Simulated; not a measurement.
Input file:

```
crystal:
  lattice:
    - [1.8026697261, -2.0662876276, 0.0]
    - [1.8026697261, 2.0662876276, 0.0]
    - [0.0, 0.0, 3.7927044821]
  atoms:
    - { symbol: Ti, position: [0.5, 0.5, 0.0] }
    - { symbol: Si, position: [0.0, 0.0, 0.5] }
basis:
  ecutwfc: 420
kpoints:
  mp_grid: { grid: [24, 24, 18] }
hamiltonian:
  xc: pbesol
scf:
  occupations: { method: gaussian, width: 0.15 }
output:
  forces: true
  stress: true
  eigenvalues: true
  write_density: true
  write_potential: true
  elf: true
  volumetric_format: npy
```

Command:

```sh
dft run input.yaml --threads 1 --pin off --max-ram 2560MiB --backend cpu --events-out ev --progress --plain --runs-dir out
```

Below, planes, directions and counts refer to the conventional cell (a = 3.61 Å, b = 4.13 Å, c = 3.79 Å, α = 90.00°, β = 90.00°, γ = 90.00°).

Space group Cmmm; a cell that goes back to a database of computed crystals (as listed there, or changed since), not necessarily the ambient phase; computed without spin polarisation.

Level of theory: DFT PBEsol, scalar-relativistic, plane waves, PAW.

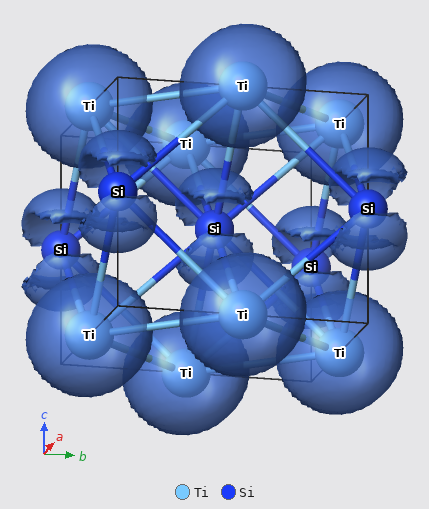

TiSi. Isosurface of the valence electron density at 0.4 e/Å³ (blue), seen at an oblique angle. Sticks mark near contacts.

Core electrons are frozen (PAW), and the valence fields are smoothed inside the atomic spheres.

### What does this surface tell about the bonding?

At this value the density breaks into separate islands; it holds about 60 % of the electrons treated as valence (semicore included). It bridges none of the near contacts. It is pinched off along the sampled Ti–Si (2.62 Å), Ti–Ti (2.74 Å) and Ti–Si (2.80 Å) contacts. On the grid the lowest density along these lines, outside the cores, is 0.29 e/Å³ (Ti–Si, 2.62 Å), 0.26 e/Å³ (Ti–Ti, 2.74 Å) and 0.23 e/Å³ (Ti–Si, 2.80 Å).

Run time: the PBEsol single point behind this (2 atoms in its input) took 35 s of wall time on one thread of AMD EPYC 7R43 (Zen 3), with a peak memory of 0.81 GiB. The host was shared with other jobs. The program was a development build.
